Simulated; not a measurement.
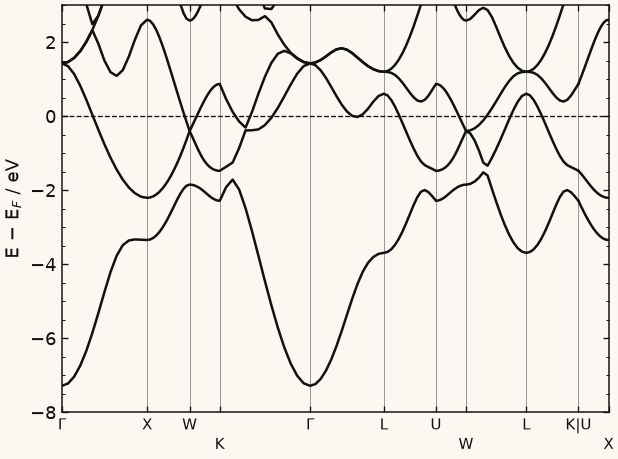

Describe the figure.

Band structure of fcc Hf, space group Fm-3m, 1 atom in the primitive cell (cubic a = 4.440 Å). RPBE, built-in PAW earlier set, no spin polarisation, no spin-orbit coupling, 10×10×10 k mesh, 620 eV cutoff, Fermi-Dirac smearing of 0.1 eV. Energies are counted from the Fermi level.

A metal: bands cross the Fermi level along this path. At W the nearest levels lie 0.41 eV below and 2.58 eV above the Fermi level.

Spin-orbit coupling is left out, which matters for Hf. The PAW data sets were made with another functional. The cell is at 6 GPa in this functional. This isn't the form of Hf at room conditions, which is hcp. Bands are joined in order of energy, so crossings between the computed points show as kinks or gaps.

Time and hardware: the RPBE band structure behind this needed 2.1 s of wall time on one thread of Intel Xeon Platinum 8581C (Emerald Rapids), with a peak memory of 0.39 GiB. The host was shared, so the time is rough. The program was a development build.
